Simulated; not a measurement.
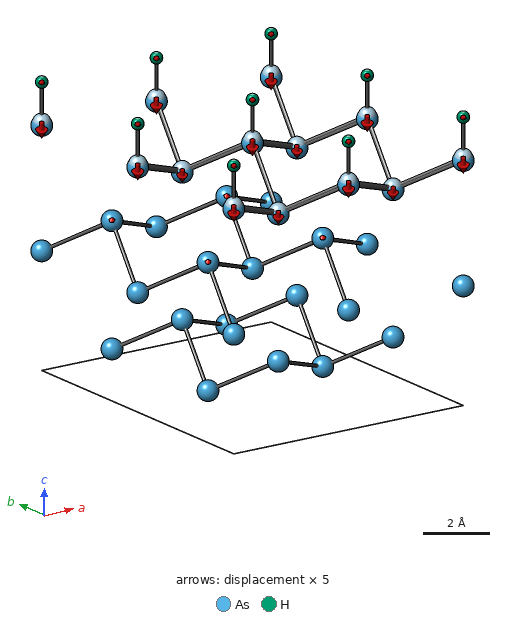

A constrained relaxation of a slab of composition As$_{6}$H (cut from the R-3m phase). The starting structure is drawn faded, the final one solid; red arrows show the displacements, magnified 5 times.

Style: ball-and-stick. Shown: the 2 × 2 repeat of the cell, outlined in the plane, without the vacuum, from a free direction.

Case: H put at a top As site. The slab is the (0 0 1) face of As with H on it. 3 atoms are held fixed.

Theory: DFT PBE+D3(BJ), scalar-relativistic, plane waves, PAW. (plane-wave cutoff 420 eV; k-point mesh 9 × 9 × 1; occupations gaussian; smearing width 0.1 eV; no spin polarisation; dipole correction; atoms relaxed in a fixed cell; force threshold 0.03 eV/Å; at most 70 steps)

### Atoms of which element are displaced furthest, and by how much?

Arsenic: up to 0.12 Å, against 0.03 Å for hydrogen.

### What happened in the run?

An As atom moves most: 0.12 Å along the normal (−c). By element the largest moves are As 0.12 Å, H 0.03 Å. The cell doesn't change. Some distances before and after: As–H 1.500 → 1.589 Å, As–As 2.534 → 2.551 Å, As–As 2.545 → 2.532 Å. After 3 geometry steps the energy has fallen by 66.3 meV per cell of the calculation. Largest force component left free by the constraints: 1.5 eV/Å at the start, 0.017 eV/Å at the end. The run took about 80 core-seconds on a shared host.

Limits of the set-up: the periodic images lie only 3.8 Å apart, so the values are limited by the cell's size.
